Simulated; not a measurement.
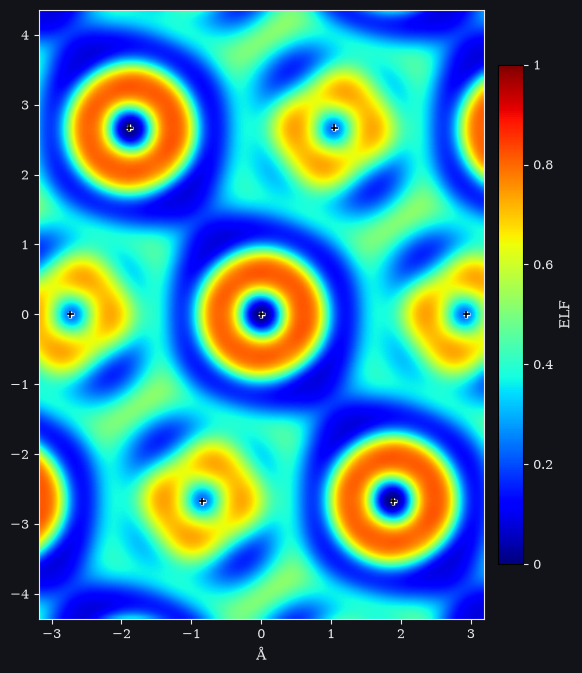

The ELF on a plane through atoms (crosses mark nuclei in the plane).

The calculation used DFT r2SCAN, scalar-relativistic, plane waves, PAW.

Candidates:
A. ZrOs, a = 4.63 Å, b = 4.63 Å, c = 5.67 Å, α = 90.00°, β = 90.00°, γ = 120.00°. Space group R3m; changed on purpose from its base cell (all Zr atoms moved -0.100 Å, as atom 1 along Cartesian [1 1 1]); not relaxed (largest force 0.8 eV/Å); computed without spin polarisation.
B. BaNi2P2, a = 3.83 Å, b = 3.83 Å, c = 11.76 Å, α = 90.00°, β = 90.00°, γ = 90.00°. Space group I4/mmm; a structure from a database of computed crystals, not necessarily the ambient phase; changed on purpose from its base cell (volume × 0.94, shape and atoms relaxed); computed pressure about 6 GPa in this cell; computed without spin polarisation.

### Which system is this?

Candidate A: ZrOs on the (110) plane of the conventional cell, which holds Zr and Os. Zr–Os (2.73 Å): the ELF is about 0.30 at the midpoint. Zr–Os (2.80 Å): the ELF is about 0.30 at the midpoint: no localised pair shows between them.

Wall times: r2SCAN single point (2 atoms), 83 s on one thread; r2SCAN fixed-volume relaxation (5 atoms), 3.3 min on 2 threads. They ran on Arm Neoverse V2. The times give a sense of scale, and aren't a controlled comparison. The hosts were shared, and the program was a development build.
